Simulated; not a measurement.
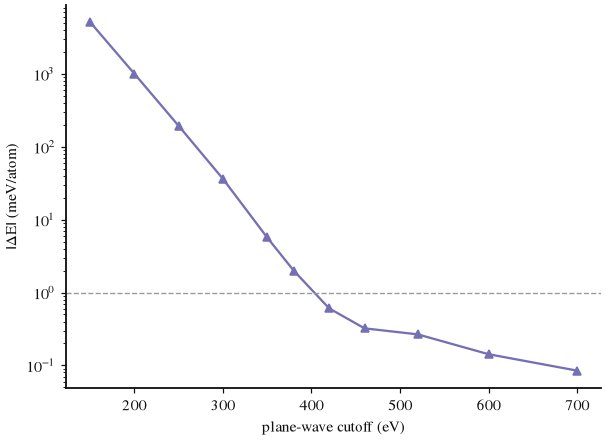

One cell, run at 12 values of the plane-wave cutoff (density cutoff scaled with it).
ScAl2 (Fd-3m, 6 atoms in the cell); DFT PBEsol, scalar-relativistic, plane waves, PAW; 8×8×8 k-mesh, Gaussian smearing of 0.1 eV.
ΔE is the free energy less its value at the largest setting, 850 eV.
Dashed lines or grey bands mark the tolerance: 1 meV/atom.
Values: 150 eV, 200 eV, 250 eV, 300 eV, 350 eV, 380 eV, 420 eV, 460 eV, 520 eV, 600 eV, 700 eV and 850 eV.

> What is enough for the free energy to 1 meV/atom?

The free energy is within 1 meV/atom of the largest setting's value from 420 eV on. It is off by 5200 meV/atom at 150 eV, 36 meV/atom at 300 eV and 2 meV/atom at 380 eV (always above it). The smaller bases give higher energies, which fall towards the limit as the basis grows.

Time and hardware: 12 timed runs behind this (PBEsol single point) needed 3.5 to 25 s of wall time each (median 7.9 s), on one thread of Intel Xeon Platinum 8259CL (Skylake/Cascade Lake) or Intel Xeon at 2.5 GHz (Skylake/Cascade Lake). Shared hosts; development build.
